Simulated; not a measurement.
Al9Ga8N16 (cell with a defect)

```yaml
crystal:
  lattice:
    - [6.33655, 0.00000, -4.46314]
    - [-6.33655, 0.00000, -4.46314]
    - [0.00000, 6.33655, 4.46314]
  atoms:
    - { symbol: Al, position: [0.25155, 0.50734, 0.25000] }
    - { symbol: Al, position: [0.00000, 0.25000, 0.75000] }
    - { symbol: Al, position: [0.52639, 0.27639, 0.25000] }
    - { symbol: Al, position: [0.97361, 0.72361, 0.25000] }
    - { symbol: Al, position: [0.74266, 0.49266, 0.74420] }
    - { symbol: Al, position: [0.24845, 0.99845, 0.75580] }
    - { symbol: Al, position: [0.75734, 0.00155, 0.25000] }
    - { symbol: Al, position: [0.50000, 0.75000, 0.75000] }
    - { symbol: Ga, position: [0.97085, 0.00000, 0.97085] }
    - { symbol: Ga, position: [0.75000, 0.74979, 0.49979] }
    - { symbol: Ga, position: [0.25000, 0.72085, 0.97085] }
    - { symbol: Ga, position: [0.75000, 0.25021, 0.00021] }
    - { symbol: Ga, position: [0.52915, 0.00000, 0.52915] }
    - { symbol: Ga, position: [0.99979, 0.50000, 0.49979] }
    - { symbol: Ga, position: [0.50021, 0.50000, 0.00021] }
    - { symbol: Ga, position: [0.25000, 0.27915, 0.52915] }
    - { symbol: N, position: [0.00716, 0.26727, 0.00146] }
    - { symbol: N, position: [0.76581, 0.00570, 0.49854] }
    - { symbol: N, position: [0.25959, 0.00959, 0.01620] }
    - { symbol: N, position: [0.74743, 0.49743, 0.99187] }
    - { symbol: N, position: [0.49338, 0.24338, 0.48380] }
    - { symbol: N, position: [0.00555, 0.75555, 0.50813] }
    - { symbol: N, position: [0.51727, 0.75716, 0.00146] }
    - { symbol: N, position: [0.25570, 0.51581, 0.49854] }
    - { symbol: N, position: [0.24041, 0.75662, 0.25000] }
    - { symbol: N, position: [0.98273, 0.48419, 0.73988] }
    - { symbol: N, position: [0.49445, 0.50257, 0.25000] }
    - { symbol: N, position: [0.00662, 0.99041, 0.25000] }
    - { symbol: N, position: [0.73419, 0.73273, 0.73988] }
    - { symbol: N, position: [0.24430, 0.24284, 0.76012] }
    - { symbol: N, position: [0.75257, 0.24445, 0.25000] }
    - { symbol: N, position: [0.49284, 0.99430, 0.76012] }
    - { symbol: Al, position: [0.25000, 0.00000, 0.25000] }
```

The program warned that a starting moment wasn't kept; spin-polarised, but the moments vanished.

Method: DFT PBE, scalar-relativistic, plane waves, PAW.

The density is the valence pseudo-density of a PAW calculation; it isn't the true density close to the nuclei.

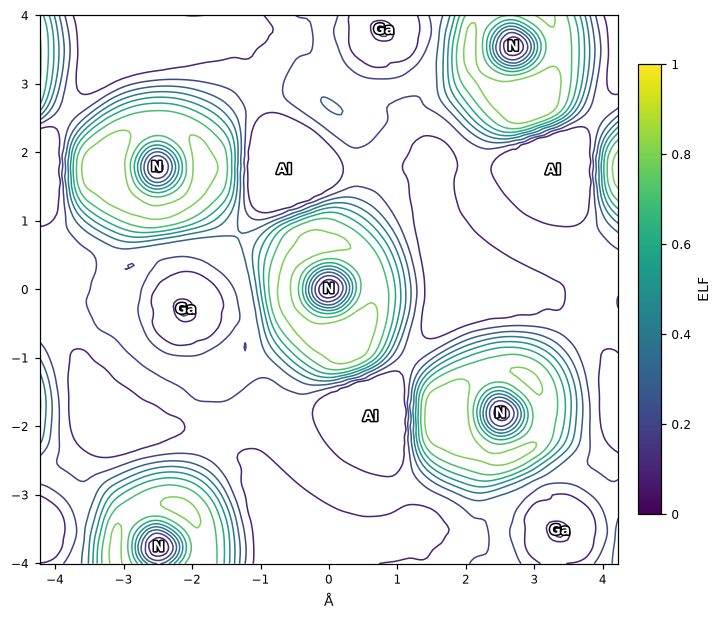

Figure 1. Electron localisation function on the (100) plane of the calculation cell.

Q: Interpret the plot.

A: The plane passes through Al, Ga and N nuclei.
Al–N (1.86 Å): the ELF peaks at about 0.85 in the valence shell of N, 0.6 Å from its nucleus, and is about 0.80 at the midpoint.
Ga–N (1.91 Å): the ELF peaks at about 0.85 in the valence shell of N, 0.6 Å from its nucleus, and is about 0.50 at the midpoint.
Al–N (1.89 Å): the ELF peaks at about 0.90 between the atoms (a shared but strongly polarised pair).
Al–N (1.96 Å): the ELF peaks at about 0.90 in the valence shell of N, 0.7 Å from its nucleus, and is about 0.85 at the midpoint.
Ga–N (2.12 Å): the ELF peaks at about 0.80 in the valence shell of N, 0.7 Å from its nucleus, and is about 0.35 at the midpoint.

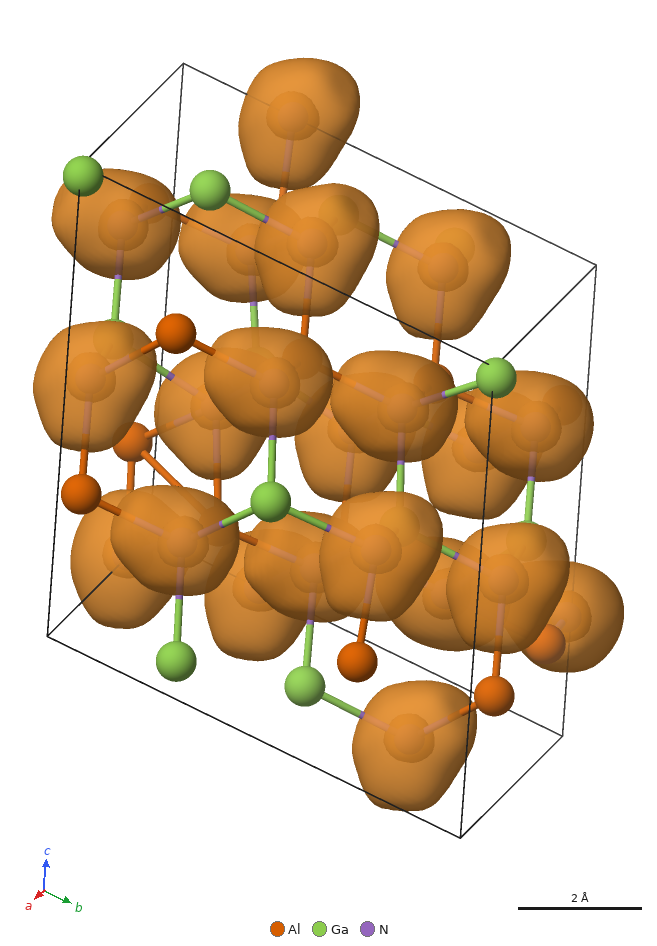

Figure 2. Isosurface of the electron localisation function at 0.65 (orange), seen slightly off an axis. Core shells and regions of very low density are left out. Sticks mark near contacts.

Q: What do the ELF domains correspond to?

A: The ELF exceeds this value in 16 regions on N in which the atom's valence shell and bonds are merged, counted in one cell of 33 atoms. Any copies at cell faces, edges or corners count once.


Al–N (1.85 Å): the ELF peaks at about 0.90 between the atoms.

Run time: a run of the PBE relaxation behind this (33 atoms in its input) took 2.1 min on 4 threads of Arm Neoverse V1, with a peak memory of 1.3 GiB. The command was `dft run input.yaml --threads 4 --pin off --max-ram 6144MiB --backend cpu --events-out ev --progress --plain --runs-dir out`. The host was shared, so the time is rough. The program was a development build.
